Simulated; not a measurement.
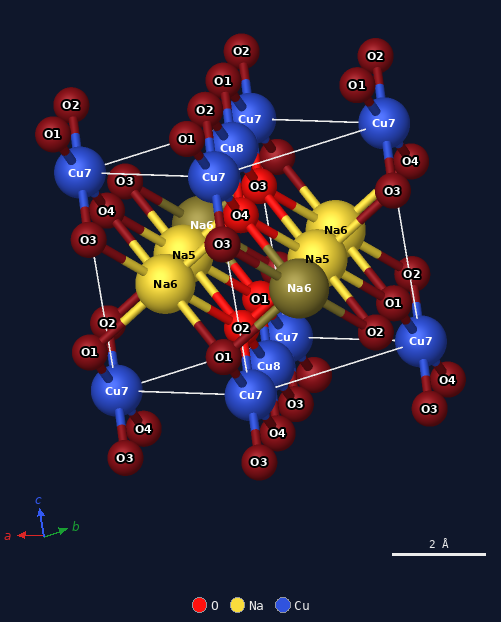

**Figure 1.** The input geometry of run 1 (ball-and-stick view of the reduced cell, seen at an oblique angle; neighbours outside the cell are drawn fainter; atoms are numbered from 1 in the order of the input).

**What a change does: single-point calculation on NaCuO2**

System: NaCuO2 (8 atoms in the cell).
Method of run 1: DFT, PBE, plane waves, PAW, Ueff = 1.33 eV on Cu d; Ueff = 7 eV on O p, no spin polarisation.

The structure derives from an entry of the Crystallography Open Database. Text and figures count atoms from 1; the logs count them from 0 in places.

## Input file, run 1
```yaml
crystal:
  lattice:
    - [-1.36373137, 5.20554906, 0.0]
    - [6.81722798, -5.20554906, 0.0]
    - [-1.36484271, -0.03331039, 3.15228179]
  atoms:
    - { symbol: O, position: [0.0175, 0.7875, 0.92] }
    - { symbol: O, position: [0.5175, 0.2875, 0.92] }
    - { symbol: O, position: [0.4825, 0.7125, 0.08] }
    - { symbol: O, position: [0.9825, 0.2125, 0.08] }
    - { symbol: Na, position: [0.0, 0.5, 0.5] }
    - { symbol: Na, position: [0.5, 0.0, 0.5] }
    - { symbol: Cu, position: [0.0, 0.0, 0.0] }
    - { symbol: Cu, position: [0.5, 0.5, 0.0] }
kpoints:
  mp_grid: { grid: [6, 4, 6], shift: [0.0, 0.0, 0.0] }
magnetization:
  spin_polarized: false
scf:
  occupations: { method: tetrahedron }
  initial_density: { chi_scale: 0.0 }
hamiltonian:
  pseudopotentials: { kind: paw }
  xc: pbe
  hubbard:
    projectors: atomic
    sites:
      - { species: Cu, l: d, u_eff: 1.33 }
      - { species: O, l: p, u_eff: 7.0 }
basis:
  ecutwfc: 420
output:
  forces: true
  stress: true
  eigenvalues: true
```

Command:
```bash
dft run input.yaml --threads 1 --pin off --max-ram 2560MiB --backend cpu --events-out ev --progress --plain --runs-dir out
```

Hardware: 1 thread of Intel Xeon @ 2.50GHz (Skylake/Cascade Lake), 64 GiB of memory available, shared host.

## Output, shortened to warnings, some set-up lines, iterations and results (run 1)
```
Warning: output.forces, output.stress, relax.cell or npt_langevin: where a Kohn–Sham band that disperses or a degenerate level is filled in part under the method tetrahedron, the forces or the stress that this run publishes need not agree with its energy (scf.occupations.method in the input reference, under Limitations); prefer a smearing scheme for the forces or the stress
Basis set: ecut = 420 eV, 1741 PW (Γ), exchange–correlation on 72×120×48 points (8 copies of the dense FFT grid, shifted against one another)
Symmetry: 4 space group operations
k-points: 76 of 144
Initial density: superposition of atomic densities (chi_scale 0, normalization cell)
[...]
SCF iter   1: F=—  HF=-18496.222797 eV  |F-HF|=—  |Δ(HF+E_count)|=         —  Δρ=3.61e-1  dr2=9.75e1  ethr=3.10e-3  ⟨swp⟩=5.1  Hψ=12003  notcnv=0
SCF iter   2: F=—  HF=-18494.165062 eV  |F-HF|=—  |Δ(HF+E_count)|=    2.06e0  Δρ=2.84e-1  dr2=3.80e1  ethr=3.10e-3  ⟨swp⟩=4.0  Hψ=11241  notcnv=0  defer=277
SCF iter   3: F=—  HF=-18483.259063 eV  |F-HF|=—  |Δ(HF+E_count)|=    1.09e1  Δρ=8.68e-2  dr2=6.82e0  ethr=3.10e-3  ⟨swp⟩=4.0  Hψ=8991  notcnv=0  defer=265
SCF iter   4: F=—  HF=-18482.725316 eV  |F-HF|=—  |Δ(HF+E_count)|=   5.34e-1  Δρ=2.31e-2  dr2=3.26e-1  ethr=3.10e-3  ⟨swp⟩=2.2  Hψ=5510  notcnv=0  defer=275
SCF iter   5: F=—  HF=-18482.772284 eV  |F-HF|=—  |Δ(HF+E_count)|=   4.70e-2  Δρ=1.05e-2  dr2=9.74e-2  ethr=4.07e-4  ⟨swp⟩=2.0  Hψ=5789  notcnv=0  defer=278
[... 6 lines ...]
SCF iter  12: F=—  HF=-18482.776935 eV  |F-HF|=—  |Δ(HF+E_count)|=   7.02e-7  Δρ=9.95e-5  dr2=4.96e-6  ethr=1.70e-8  ⟨swp⟩=2.4  Hψ=5383  notcnv=0  defer=278
SCF iter  13: F=—  HF=-18482.776934 eV  |F-HF|=—  |Δ(HF+E_count)|=   1.04e-6  Δρ=1.88e-5  dr2=2.81e-7  ethr=6.20e-9  ⟨swp⟩=2.0  Hψ=5268  notcnv=0  defer=278
SCF iter  14: F=—  HF=-18482.776934 eV  |F-HF|=—  |Δ(HF+E_count)|=   3.60e-8  Δρ=1.39e-5  dr2=1.17e-7  ethr=1.25e-10  ⟨swp⟩=8.9  Hψ=15934  notcnv=0
SCF iter  15: F=-18482.776934 eV  HF=-18482.776934 eV  |F-HF|=3.93e-10  |Δ(HF+E_count)|=   5.55e-9  Δρ=1.64e-6  dr2=3.58e-9  ethr=1.25e-10  ⟨swp⟩=3.7  Hψ=10251  notcnv=0
SCF 1 converged in 15 iterations: F = -18482.776934 eV  dr2 = 3.58e-9
SCF converged after 15 iterations
Stability not checked: this state was not tested for a lower state beside it, because cold or Methfessel-Paxton smearing, or corrected tetrahedra, fill the levels in a way that the test cannot read (fill_not_monotonic; see scf.lower_state_search)
Free energy (F): -18482.776934 eV
Harris-Foulkes:  -18482.776934 eV  (|F-HF|=3.93e-10)
Internal energy: -18482.776934 eV  (E = F + TS)
E sigma→0 (E₀):  -18482.776934 eV
Fermi energy:    5.178251 eV
--- Per-component energies (eV) ---
  E_band       = -1519.578977
  E_kinetic    = 1539.130003
  E_local      = -14399.496571  (includes V_loc(G=0)·N_el)
  E_nonlocal   = 1173.963091
  E_hartree    = 6008.972637
  E_xc         = -554.478789
  E_vxc        = -710.751832  (∫ρ·V_xc dr)
  E_hubbard    = 7.676816  (on-site DFT+U / exact-exchange correction)
  E_vhub       = -73.002847  (the Hubbard potential's part of the band-sum identity)
  E_paw        = -4453.706777  (= ΣΔE_a)
  E_vpaw       = -1067.376104  (= ΣTr[D̂ρ^β])
  E_aug_tail   = 0.010142  (compensation charges beyond the density's cutoff)
  E_ewald      = -7804.847487
  E_smearing   = -0.000000  (= −TS)
  E_closure    = 0.000000  (closes the sum)
  Σ components = -18482.776934   (vs F -18482.776934, Δ=0.00e0)
--- Forces (eV/Å), atoms counted from 1 ---
  atom   1  O      0.00013640    -0.77026857    -0.03428435
  atom   2  O      0.00013640    -0.77026857    -0.03428435
  atom   3  O     -0.00013640     0.77026857     0.03428435
  atom   4  O     -0.00013640     0.77026857     0.03428435
  atom   5  Na     0.00000000     0.00000000     0.00000000
  atom   6  Na     0.00000000     0.00000000     0.00000000
  atom   7  Cu     0.00000000     0.00000000     0.00000000
  atom   8  Cu     0.00000000     0.00000000     0.00000000
  max |Σ_I F_I| component: 3.33e-16 eV/Å
--- Stress (GPa, compression-positive) ---
       -1.008710      -0.003613       0.010078
       -0.003613      -0.952477       2.422867
        0.010078       2.422866       3.609519
  P = ⅓ Tr σ = 0.5494 GPa (5.494 kbar)
Occupation matrices written to [file]
```

The input of run 2 differs as follows (lines with − go, lines with + come):
```diff
-  mp_grid: { grid: [6, 4, 6], shift: [0.0, 0.0, 0.0] }
+  mp_grid: { grid: [6, 4, 6], shift: [0.5, 0.5, 0.5] }
-  initial_density: { chi_scale: 0.0 }
+  convergence: { dr2_threshold: 1.0e-09 }
```

What does this change do to the results?

The free energy of run 2 is 0.06 meV per atom higher, which comes mainly from the change of mesh; a solver setting shouldn't move a converged energy. The gap on the mesh goes from 1.11 to 1.15 eV. The SCF takes 13 iterations against 15. The irreducible k-points go from 76 to 72.

## Output, shortened to warnings, some set-up lines, iterations and results (run 2)
```
Warning: output.forces, output.stress, relax.cell or npt_langevin: where a Kohn–Sham band that disperses or a degenerate level is filled in part under the method tetrahedron, the forces or the stress that this run publishes need not agree with its energy (scf.occupations.method in the input reference, under Limitations); prefer a smearing scheme for the forces or the stress
Warning: output.stress: scf.convergence.dr2_threshold = 1e-9 eV is looser than the 8e-10 eV advised for a printed stress (1e-10 eV for each atom of the cell: 8). What an SCF threshold leaves in a stress goes as its square root, and in the free energy as the threshold itself, and one threshold admits the most on a small cell: of the crystals measured, under no hybrid functional and no lock of the …
Basis set: ecut = 420 eV, 1741 PW (Γ), exchange–correlation on 72×120×48 points (8 copies of the dense FFT grid, shifted against one another)
Symmetry: 4 space group operations
k-points: 72 of 144
Initial density: superposition of atomic densities (chi_scale 0.1, normalization cell, long waves of neutral atoms under a Hubbard term (reshape's long-wave potential 0.04 eV rms, cloud 2.32 Å wide))
[...]
SCF iter   1: F=—  HF=-18479.961438 eV  |F-HF|=—  |Δ(HF+E_count)|=         —  Δρ=1.19e-1  dr2=1.03e1  ethr=3.10e-3  ⟨swp⟩=5.8  Hψ=11791  notcnv=0
SCF iter   2: F=—  HF=-18482.620430 eV  |F-HF|=—  |Δ(HF+E_count)|=    2.66e0  Δρ=6.39e-2  dr2=2.06e0  ethr=3.10e-3  ⟨swp⟩=3.2  Hψ=7689  notcnv=0  defer=258
SCF iter   3: F=—  HF=-18483.788229 eV  |F-HF|=—  |Δ(HF+E_count)|=    1.17e0  Δρ=1.04e-1  dr2=7.62e0  ethr=2.58e-3  ⟨swp⟩=3.0  Hψ=7299  notcnv=0  defer=259
SCF iter   4: F=—  HF=-18482.786673 eV  |F-HF|=—  |Δ(HF+E_count)|=    1.00e0  Δρ=9.12e-3  dr2=9.24e-2  ethr=2.58e-3  ⟨swp⟩=2.5  Hψ=5898  notcnv=0  defer=283
SCF iter   5: F=—  HF=-18482.777549 eV  |F-HF|=—  |Δ(HF+E_count)|=   9.12e-3  Δρ=7.70e-3  dr2=3.77e-2  ethr=1.15e-4  ⟨swp⟩=3.3  Hψ=6802  notcnv=0  defer=283
SCF iter   6: F=—  HF=-18482.776820 eV  |F-HF|=—  |Δ(HF+E_count)|=   7.29e-4  Δρ=2.52e-3  dr2=4.63e-3  ethr=4.72e-5  ⟨swp⟩=2.1  Hψ=4960  notcnv=0  defer=283
SCF iter   7: F=—  HF=-18482.776303 eV  |F-HF|=—  |Δ(HF+E_count)|=   5.16e-4  Δρ=9.82e-4  dr2=6.11e-4  ethr=5.78e-6  ⟨swp⟩=2.1  Hψ=5048  notcnv=0  defer=283
SCF iter   8: F=—  HF=-18482.776403 eV  |F-HF|=—  |Δ(HF+E_count)|=   9.99e-5  Δρ=4.79e-4  dr2=1.22e-4  ethr=7.64e-7  ⟨swp⟩=2.2  Hψ=5067  notcnv=0  defer=283
SCF iter   9: F=—  HF=-18482.776408 eV  |F-HF|=—  |Δ(HF+E_count)|=   4.43e-6  Δρ=7.55e-5  dr2=4.22e-6  ethr=1.53e-7  ⟨swp⟩=3.1  Hψ=5080  notcnv=0  defer=283
SCF iter  10: F=—  HF=-18482.776418 eV  |F-HF|=—  |Δ(HF+E_count)|=   1.03e-5  Δρ=2.28e-5  dr2=3.50e-7  ethr=5.28e-9  ⟨swp⟩=3.0  Hψ=5632  notcnv=0  defer=283
SCF iter  11: F=—  HF=-18482.776418 eV  |F-HF|=—  |Δ(HF+E_count)|=   1.94e-8  Δρ=9.17e-6  dr2=5.66e-8  ethr=4.38e-10  ⟨swp⟩=2.1  Hψ=5921  notcnv=0  defer=283
SCF iter  12: F=—  HF=-18482.776418 eV  |F-HF|=—  |Δ(HF+E_count)|=   7.76e-9  Δρ=3.77e-6  dr2=8.77e-9  ethr=7.07e-11  ⟨swp⟩=2.4  Hψ=5073  notcnv=0  defer=283
SCF iter  13: F=-18482.776418 eV  HF=-18482.776418 eV  |F-HF|=4.00e-11  |Δ(HF+E_count)|=  6.18e-10  Δρ=3.53e-7  dr2=1.39e-10  ethr=1.25e-12  ⟨swp⟩=7.6  Hψ=15971  notcnv=0
SCF 1 converged in 13 iterations: F = -18482.776418 eV  dr2 = 1.39e-10
SCF converged after 13 iterations
Stability not checked: this state was not tested for a lower state beside it, because cold or Methfessel-Paxton smearing, or corrected tetrahedra, fill the levels in a way that the test cannot read (fill_not_monotonic; see scf.lower_state_search)
Free energy (F): -18482.776418 eV
Harris-Foulkes:  -18482.776418 eV  (|F-HF|=4.00e-11)
Internal energy: -18482.776418 eV  (E = F + TS)
E sigma→0 (E₀):  -18482.776418 eV
Fermi energy:    5.149418 eV
--- Per-component energies (eV) ---
  E_band       = -1519.577340
  E_kinetic    = 1539.132679
  E_local      = -14399.495719  (includes V_loc(G=0)·N_el)
  E_nonlocal   = 1173.960115
  E_hartree    = 6008.972104
  E_xc         = -554.479529
  E_vxc        = -710.752793  (∫ρ·V_xc dr)
  E_hubbard    = 7.677206  (on-site DFT+U / exact-exchange correction)
  E_vhub       = -73.001667  (the Hubbard potential's part of the band-sum identity)
  E_paw        = -4453.705930  (= ΣΔE_a)
  E_vpaw       = -1067.374771  (= ΣTr[D̂ρ^β])
  E_aug_tail   = 0.010142  (compensation charges beyond the density's cutoff)
  E_ewald      = -7804.847487
  E_smearing   = -0.000000  (= −TS)
  E_closure    = 0.000000  (closes the sum)
  Σ components = -18482.776418   (vs F -18482.776418, Δ=0.00e0)
--- Forces (eV/Å), atoms counted from 1 ---
  atom   1  O      0.00005547    -0.77027896    -0.03434373
  atom   2  O      0.00005547    -0.77027896    -0.03434373
  atom   3  O     -0.00005547     0.77027896     0.03434373
  atom   4  O     -0.00005547     0.77027896     0.03434373
  atom   5  Na     0.00000000     0.00000000     0.00000000
  atom   6  Na     0.00000000     0.00000000     0.00000000
  atom   7  Cu     0.00000000     0.00000000    -0.00000000
  atom   8  Cu     0.00000000     0.00000000    -0.00000000
  max |Σ_I F_I| component: 1.36e-20 eV/Å
--- Stress (GPa, compression-positive) ---
       -1.011498      -0.004703       0.009042
       -0.004703      -0.954713       2.421627
        0.009042       2.421627       3.603537
  P = ⅓ Tr σ = 0.5458 GPa (5.458 kbar)
Occupation matrices written to [file]
```

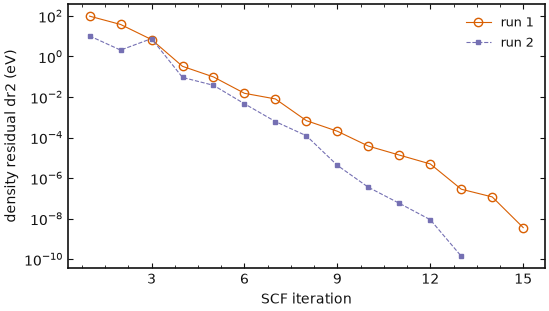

**Figure 2.** Convergence of the two runs: density residual dr2 against the SCF iteration. Run 1 takes 15 iterations in all, and run 2 takes 13.

## The two runs side by side

| quantity | run 1 | run 2 |
| --- | --- | --- |
| outcome | converged | converged |
| free energy per atom (eV) | −2310.3471 | −2310.3471 |
| gap on the mesh (eV) | 1.11 | 1.15 |
| pressure (GPa) | 0.55 | 0.55 |
| largest force (eV/Å) | 0.771 | 0.771 |
| SCF iterations | 15 | 13 |
| irreducible k-points | 76 | 72 |
| plane waves at Γ | 1741 | 1741 |
| wall time (shared host) | 32 s | 28 s |

For run 2: Warnings: the SCF threshold is looser than advised for the printed stress.
